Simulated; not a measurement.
## Energy of MgO along a shift of atoms along one path

System: MgO (4 atoms in the cell).
Method: DFT PBE, scalar-relativistic, plane waves, PAW, no spin polarisation.

The 6 runs differ only in the geometry, by a shift of atoms along one path in a fixed cell. The shift s is measured from run 4: O3 moves along the Cartesian direction (0.58, 0.58, 0.58), and O4 with it in fixed proportion. The structure derives from a Materials Project entry.

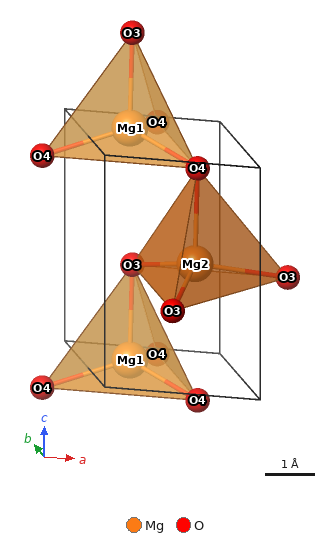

Figure 1. The structure of run 4 (polyhedral view of the cell of the calculation, seen slightly off an axis; polyhedra are completed across the faces of the cell; atoms are numbered from 1 in the order of the input).

### Input of run 4
```yaml
crystal:
  lattice:
    - [3.3077869865, 0.0, 0.0]
    - [-1.6538934933, 2.8646275606, 0.0]
    - [0.0, 0.0, 4.98288167]
  atoms:
    - { symbol: Mg, position: [0.3333333333, 0.6666666667, 0.00215974] }
    - { symbol: Mg, position: [0.6666666667, 0.3333333333, 0.50215974] }
    - { symbol: O, position: [0.3539819635, 0.6817825131, 0.4111302657] }
    - { symbol: O, position: [0.6873152968, 0.3484491797, 0.9111302657] }
basis:
  ecutwfc: 420
kpoints:
  mp_grid: { grid: [9, 9, 6] }
hamiltonian:
  xc: pbe
scf:
  occupations: { method: gaussian, width: 0.05 }
output:
  forces: true
  stress: true
  eigenvalues: true
```

Lattice vectors (Å) and fractional positions of run 4:
```
   3.307787    0.000000    0.000000
  -1.653893    2.864628    0.000000
   0.000000    0.000000    4.982882
Mg  0.333333  0.666667  0.002160
Mg  0.666667  0.333333  0.502160
O   0.353982  0.681783  0.411130
O   0.687315  0.348449  0.911130
```

Run 5 differs from it as follows:
```diff
-    - { symbol: O, position: [0.3539819635, 0.6817825131, 0.4111302657] }
-    - { symbol: O, position: [0.6873152968, 0.3484491797, 0.9111302657] }
+    - { symbol: O, position: [0.3952792239, 0.7120142059, 0.4285102771] }
+    - { symbol: O, position: [0.7286125572, 0.3786808725, 0.9285102771] }
```

### Results, with one run withheld

```tsv
run	shift s of O3 (Å)	free energy per atom, from the lowest run given (meV)	pressure (GPa)	gap on the mesh (eV)	force along the path (eV/Å)
1	−0.3750	159.71	10.62	3.48	4.316
2	−0.3000	87.19	7.79	3.55	3.401
3	−0.2250	32.86	5.57	3.56	2.377
4	0.0000	0.00	3.53	3.41	−1.416
5	0.1500	?	?	?	?
6	0.2250	226.88	10.55	3.17	−7.105
```

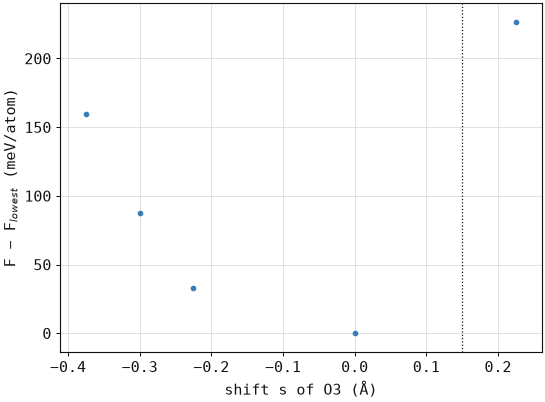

Figure 2. Free energy per atom of the runs given; the dotted line marks run 5.

Fit the runs given and predict run 5.

A cubic polynomial in the coordinate, fitted to the 5 runs given, misses them by at most 0.32 meV per atom. With x = s + 0.1350, it reads F = −6.5101 − 255.32 x + 2096 x² + 1150.1 x³ (meV per atom). At run 5 it gives 117.60 meV per atom, and the run itself gives 115.01. The slope of the fit gives a force −dF/ds of −4.879 eV/Å along the path (summed over the atoms that move), and the printed forces give −4.893 eV/Å. The fit has its minimum at s = −0.0769 Å. The gap on the mesh lies between 3.17 eV (run 6) and 3.56 eV (run 3); run 5 has 3.25 eV. These are gaps of this functional on this mesh, which can miss the band edges; they aren't the measured gap.

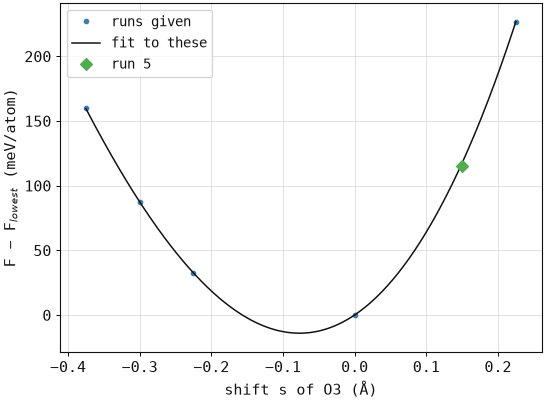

Figure 3. The fit and the withheld run.

### Output, shortened to warnings, some set-up lines, iterations and results (run 5)
```
Basis set: ecut = 420 eV, 929 PW (Γ), exchange–correlation on 48×48×72 points (8 copies of the dense FFT grid, shifted against one another)
Symmetry: 1 space group operations
k-points: 244 of 486 (time reversal used)
Initial density: superposition of atomic densities (neutral atoms: chi_scale 0, normalization atom), corrected by the library's trained network
[...]
SCF iter   1: F=—  HF=-4987.478974 eV  |F-HF|=—  |Δ(HF+E_count)|=         —  Δρ=9.91e-4  dr2=1.88e-4  ethr=1.77e-3  ⟨swp⟩=5.7  Hψ=22925  notcnv=0
SCF iter   2: F=—  HF=-4987.478560 eV  |F-HF|=—  |Δ(HF+E_count)|=   4.15e-4  Δρ=4.84e-4  dr2=4.67e-5  ethr=5.86e-7  ⟨swp⟩=2.1  Hψ=10761  notcnv=0
SCF iter   3: F=—  HF=-4987.478691 eV  |F-HF|=—  |Δ(HF+E_count)|=   1.31e-4  Δρ=2.68e-4  dr2=1.88e-5  ethr=1.46e-7  ⟨swp⟩=2.7  Hψ=9737  notcnv=0
SCF iter   4: F=—  HF=-4987.478708 eV  |F-HF|=—  |Δ(HF+E_count)|=   1.68e-5  Δρ=6.89e-5  dr2=1.06e-6  ethr=5.86e-8  ⟨swp⟩=2.0  Hψ=8784  notcnv=0
SCF iter   5: F=—  HF=-4987.478707 eV  |F-HF|=—  |Δ(HF+E_count)|=   9.02e-7  Δρ=4.21e-5  dr2=5.72e-7  ethr=3.31e-9  ⟨swp⟩=2.0  Hψ=8784  notcnv=0
SCF iter   6: F=-4987.478707 eV  HF=-4987.478707 eV  |F-HF|=3.07e-9  |Δ(HF+E_count)|=   1.16e-7  Δρ=7.18e-6  dr2=1.47e-8  ethr=3.13e-10  ⟨swp⟩=3.0  Hψ=20664  notcnv=0
SCF 1 converged in 6 iterations: F = -4987.478707 eV  dr2 = 1.47e-8
SCF converged after 6 iterations
Free energy (F): -4987.478707 eV
Harris-Foulkes:  -4987.478707 eV  (|F-HF|=3.07e-9)
Internal energy: -4987.478707 eV  (E = F + TS)
E sigma→0 (E₀):  -4987.478707 eV
Fermi energy:    6.875088 eV
--- Per-component energies (eV) ---
  E_band       = -668.597952
  E_kinetic    = 509.375971
  E_local      = -3740.518765  (includes V_loc(G=0)·N_el)
  E_nonlocal   = 286.309377
  E_hartree    = 1334.042208
  E_xc         = -209.355420
  E_vxc        = -268.093735  (∫ρ·V_xc dr)
  E_paw        = -899.563625  (= ΣΔE_a)
  E_vpaw       = -123.756513  (= ΣTr[D̂ρ^β])
  E_aug_tail   = 0.004979  (compensation charges beyond the density's cutoff)
  E_ewald      = -2267.773431
  E_smearing   = -0.000000  (= −TS)
  E_closure    = -0.000000  (closes the sum)
  Σ components = -4987.478707   (vs F -4987.478707, Δ=0.00e0)
--- Forces (eV/Å), atoms counted from 1 ---
  atom   1  Mg     2.48092753     1.72549332     0.83885437
  atom   2  Mg     0.96097757     1.70762836     0.76084892
  atom   3  O     -0.96145672    -1.70759349    -0.75906473
  atom   4  O     -2.48043836    -1.72551043    -0.84069063
  max |Σ_I F_I| component: 5.21e-5 eV/Å
--- Stress (GPa, compression-positive) ---
       12.407119       1.987073       3.012630
        1.987068      12.107260       3.001482
        3.012628       3.001480      -3.480144
  P = ⅓ Tr σ = 7.0114 GPa (70.114 kbar)
```

Time and hardware: 6 timed runs behind this (PBE single point; inputs of 4 atoms) needed 17 to 19 s of wall time each (median 18 s), on one thread (processor not recorded). The program was a development build.
